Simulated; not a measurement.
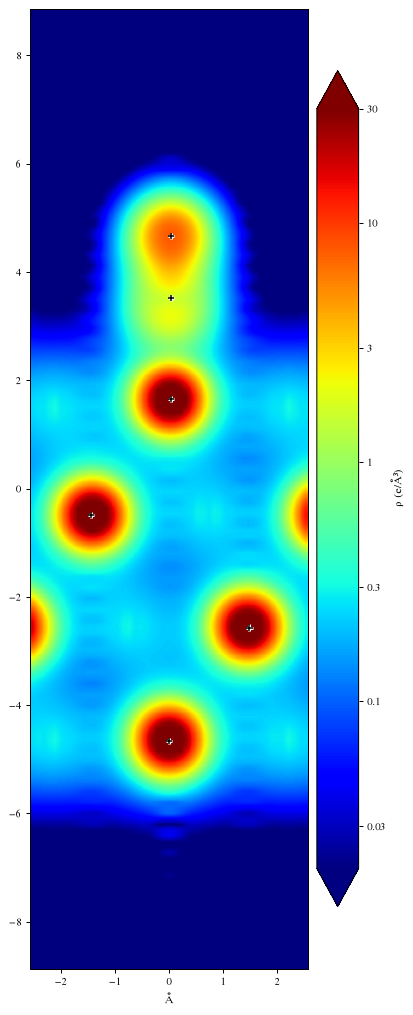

The valence charge density (pseudo) on a plane through atoms (crosses mark nuclei in the plane).

Level of theory: DFT PBE, scalar-relativistic, plane waves, PAW.

Candidates:
A. Cu₈CO (slab), a = 5.13 Å, b = 2.57 Å, c = 26.44 Å, α = 90.00°, β = 90.00°, γ = 120.00°. Computed without spin polarisation.
B. Ga₂O₃ (slab), a = 3.08 Å, b = 5.88 Å, c = 31.30 Å, α = 90.00°, β = 90.00°, γ = 90.00°. 
C. PbI₂, a = 4.68 Å, b = 4.68 Å, c = 7.69 Å, α = 90.00°, β = 90.00°, γ = 120.00°. Space group P-3m1.

### Which candidate gave the map?

Candidate A: Cu₈CO on the (11̄0) plane of the calculation cell, a cut from vacuum to vacuum, which holds Cu, C and O. C–O (1.15 Å): ρ is about 3.9 e/Å³ halfway. Cu–C (1.86 Å): the density is about 0.9 e/Å³ at the midpoint.

Cost: 3 timed runs behind this (inputs of 3 to 30 atoms) took 91 s to 11 min of wall time each, on 2 to 4 threads of various AMD EPYC and Intel Xeon processors. The hosts were shared with other jobs. The program was a development build.
